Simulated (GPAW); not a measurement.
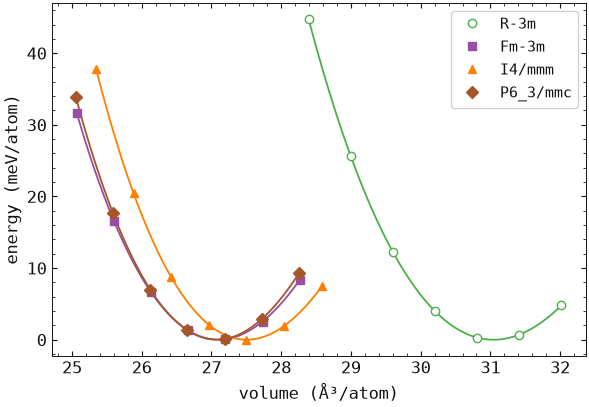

The plot gives the computed energy against volume, with one curve for each structure, for Sb. Each energy curve has its own zero, so the curves don't rank the structures.

How it was computed, with GPAW 26.7.0: PAW DFT in plane waves, on a grid or in atomic orbitals, no spin polarisation; energies at scaled volumes of the given cell, shape and fractions fixed, counted from the fit's minimum, third-order Birch-Murnaghan fit. Level: r2SCAN.

- occupations: Fermi–Dirac
- smearing width: 0.05 eV
- potentials: GPAW PAW data sets (gpaw data 1.2.1)
- wave cutoff: 600 eV

Settings that differ: R-3m: k mesh 6×6×6; Fm-3m: k mesh 10×10×10; I4/mmm: k mesh 10×10×10; P6_3/mmc: k mesh 7×7×4.

### Order the curves by fitted bulk modulus, smallest first.

R-3m 53.4, Fm-3m 57.7, I4/mmm 60.9, P6_3/mmc 62.5 GPa.

Caveats: the atomic fractions, and in a volume scan the shape, are frozen while scaling, which makes layered, chain and framework solids too stiff.

Timing: 4 timed runs behind this (r2SCAN equation of state) needed 98 s to 9.2 min of wall time each, on 1 to 4 threads or MPI ranks of various AMD EPYC, Arm Neoverse and Intel Xeon processors. The hosts were shared, so the times are rough.
